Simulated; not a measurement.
Te₂₈Mo₁₃ (cell with a defect)

Input

```
crystal:
  lattice:
    - [1.7484856996, -9.085398204, 0.0]
    - [6.9939427984, 6.056932136, 0.0]
    - [0.0, 0.0, 13.7021675325]
  atoms:
    - { symbol: Te, position: [0.6666666667, 0.3333333333, 0.1173720661] }
    - { symbol: Te, position: [0.2380952381, 0.1904761905, 0.1173720661] }
    - { symbol: Te, position: [0.8095238095, 0.0476190476, 0.1173720661] }
    - { symbol: Te, position: [0.5238095238, 0.619047619, 0.1173720661] }
    - { symbol: Te, position: [0.0952380952, 0.4761904762, 0.1173720661] }
    - { symbol: Te, position: [0.380952381, 0.9047619048, 0.1173720661] }
    - { symbol: Te, position: [0.9523809524, 0.7619047619, 0.1173720661] }
    - { symbol: Te, position: [0.9047619048, 0.5238095238, 0.6174164537] }
    - { symbol: Te, position: [0.4761904762, 0.380952381, 0.6174164537] }
    - { symbol: Te, position: [0.0476190476, 0.2380952381, 0.6174164537] }
    - { symbol: Te, position: [0.7619047619, 0.8095238095, 0.6174164537] }
    - { symbol: Te, position: [0.3333333333, 0.6666666667, 0.6174164537] }
    - { symbol: Te, position: [0.619047619, 0.0952380952, 0.6174164537] }
    - { symbol: Te, position: [0.1904761905, 0.9523809524, 0.6174164537] }
    - { symbol: Te, position: [0.9047619048, 0.5238095238, 0.8826279339] }
    - { symbol: Te, position: [0.4761904762, 0.380952381, 0.8826279339] }
    - { symbol: Te, position: [0.0476190476, 0.2380952381, 0.8826279339] }
    - { symbol: Te, position: [0.7619047619, 0.8095238095, 0.8826279339] }
    - { symbol: Te, position: [0.3333333333, 0.6666666667, 0.8826279339] }
    - { symbol: Te, position: [0.619047619, 0.0952380952, 0.8826279339] }
    - { symbol: Te, position: [0.1904761905, 0.9523809524, 0.8826279339] }
    - { symbol: Te, position: [0.6666666667, 0.3333333333, 0.3825835463] }
    - { symbol: Te, position: [0.2380952381, 0.1904761905, 0.3825835463] }
    - { symbol: Te, position: [0.8095238095, 0.0476190476, 0.3825835463] }
    - { symbol: Te, position: [0.5238095238, 0.619047619, 0.3825835463] }
    - { symbol: Te, position: [0.0952380952, 0.4761904762, 0.3825835463] }
    - { symbol: Te, position: [0.380952381, 0.9047619048, 0.3825835463] }
    - { symbol: Te, position: [0.9523809524, 0.7619047619, 0.3825835463] }
    - { symbol: Mo, position: [0.2380952381, 0.1904761905, 0.7500222449] }
    - { symbol: Mo, position: [0.8095238095, 0.0476190476, 0.7500222449] }
    - { symbol: Mo, position: [0.5238095238, 0.619047619, 0.7500222449] }
    - { symbol: Mo, position: [0.0952380952, 0.4761904762, 0.7500222449] }
    - { symbol: Mo, position: [0.380952381, 0.9047619048, 0.7500222449] }
    - { symbol: Mo, position: [0.9523809524, 0.7619047619, 0.7500222449] }
    - { symbol: Mo, position: [0.9047619048, 0.5238095238, 0.2499777551] }
    - { symbol: Mo, position: [0.4761904762, 0.380952381, 0.2499777551] }
    - { symbol: Mo, position: [0.0476190476, 0.2380952381, 0.2499777551] }
    - { symbol: Mo, position: [0.7619047619, 0.8095238095, 0.2499777551] }
    - { symbol: Mo, position: [0.3333333333, 0.6666666667, 0.2499777551] }
    - { symbol: Mo, position: [0.619047619, 0.0952380952, 0.2499777551] }
    - { symbol: Mo, position: [0.1904761905, 0.9523809524, 0.2499777551] }
  host:
    lattice:
      - [3.4969713992, 0.0, 0.0]
      - [-1.7484856996, 3.028466068, 0.0]
      - [0.0, 0.0, 13.7021675325]
    atoms:
      - { symbol: Te, position: [0.3333333333, 0.6666666667, 0.1173720661] }
      - { symbol: Te, position: [0.6666666667, 0.3333333333, 0.6174164537] }
      - { symbol: Te, position: [0.6666666667, 0.3333333333, 0.8826279339] }
      - { symbol: Te, position: [0.3333333333, 0.6666666667, 0.3825835463] }
      - { symbol: Mo, position: [0.3333333333, 0.6666666667, 0.7500222449] }
      - { symbol: Mo, position: [0.6666666667, 0.3333333333, 0.2499777551] }
basis:
  ecutwfc: 420
  xc_grid: 2
kpoints:
  mp_grid: { grid: [2, 2, 2], shift: [0.0, 0.0, 0.0] }
hamiltonian:
  xc: pbe
  dispersion: d3bj
scf:
  occupations: { method: gaussian, width: 0.01 }
output:
  forces: true
  stress: false
  eigenvalues: true
  charged_corrections:
    defect_position: [0.66666667, 0.33333333, 0.75002224]
    epsilon: [[22.4657, 0.0, 0.0], [0.0, 22.4657, 0.0], [0.0, 0.0, 13.2062]]
  write_density: true
  write_potential: true
  elf: true
  volumetric_format: npy
relax:
  adjacent_minimum: "off"
  f_tol: 0.025
  max_steps: 45
```

Launched as:

```sh
dft run input.yaml --threads 4 --pin off --max-ram 10240MiB --backend cpu --events-out ev --progress --plain --runs-dir out
```

The fields are those of the run's last geometry, not of the input's.

Computed without spin polarisation.

Level of theory: DFT PBE+D3(BJ), scalar-relativistic, plane waves, PAW.

Question: What will maps of the valence pseudo-density and electron localisation function show?

Answer: Te–Te (2.96 Å): ρ is about 0.32 e/Å³ halfway; the ELF is about 0.40 at the midpoint.

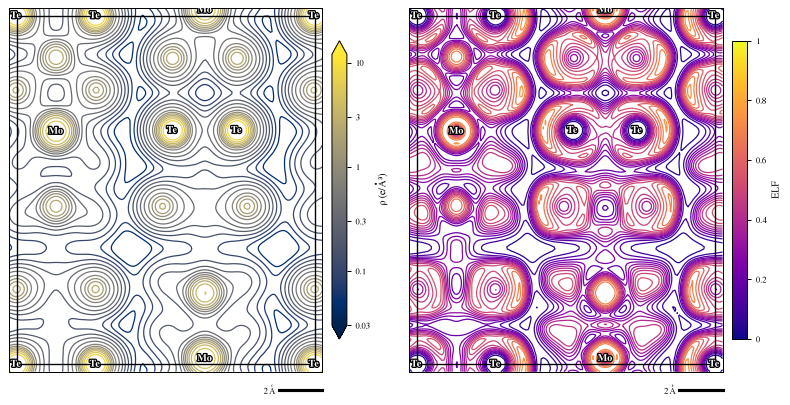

Computed valence pseudo-density and electron localisation function on the (110) plane of the calculation cell, in this order. Atoms just off the plane (Te, 0.6 Å away and Mo, 0.5 Å away) can leave unmarked features too.

In a PAW calculation such maps are meaningful between the atoms, not at the nuclei.

Timing: the PBE+D3(BJ) relaxation behind this (41 atoms in its input) took 3.4 min on 4 threads of Intel Xeon 6975P-C (Granite Rapids), with a peak memory of 6.2 GiB. The machine was shared, and the program was a development build.
